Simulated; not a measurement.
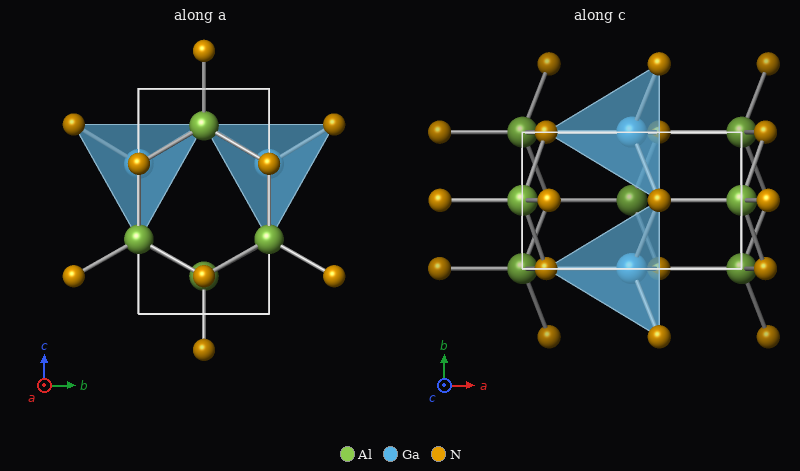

Drawn in the polyhedral manner and seen along the a axis and along the c axis. Thin lines show the conventional unit cell, with boundary atoms drawn in all their periodic places. Some neighbours outside the box are added.

Al₃GaN₄, space group Pm (No. 6), a = 4.89 Å, b = 3.04 Å, c = 5.27 Å, α = 90.00°, β = 90.04°, γ = 90.00°.

The numbers come from DFT r2SCAN, scalar-relativistic, plane waves, PAW, using a kinetic-energy cutoff of 500 eV, a 6×8×4 k-point grid, Gaussian smearing of 0.02 eV, no spin polarisation.

Question: Does it come out as a metal, or with a gap?

Answer: An insulator at this level, with a gap of 4.84 eV on the k-mesh (the true edges may lie between mesh points, so the gap can be somewhat smaller).

Starting structure: a structure listed in the Materials Project. It was relaxed with DFT r2SCAN, scalar-relativistic, plane waves, PAW under a constraint or pressure on the cell, so some stress remains.

At this level of theory the cell isn't at rest (compressed, at 20 GPa), so its distances can differ from those at equilibrium, the more so the softer the solid.

Cost: the run behind this (8 atoms in its input) needed 78 s of wall time on 2 threads of Intel Xeon at 2.7 GHz, with a peak memory of 0.6 GiB. Launch command: `dft run input.yaml --threads 2 --pin off --max-ram 5120MiB --backend cpu --events-out ev --progress --plain --runs-dir out`. The host was shared, and the program was a development build.
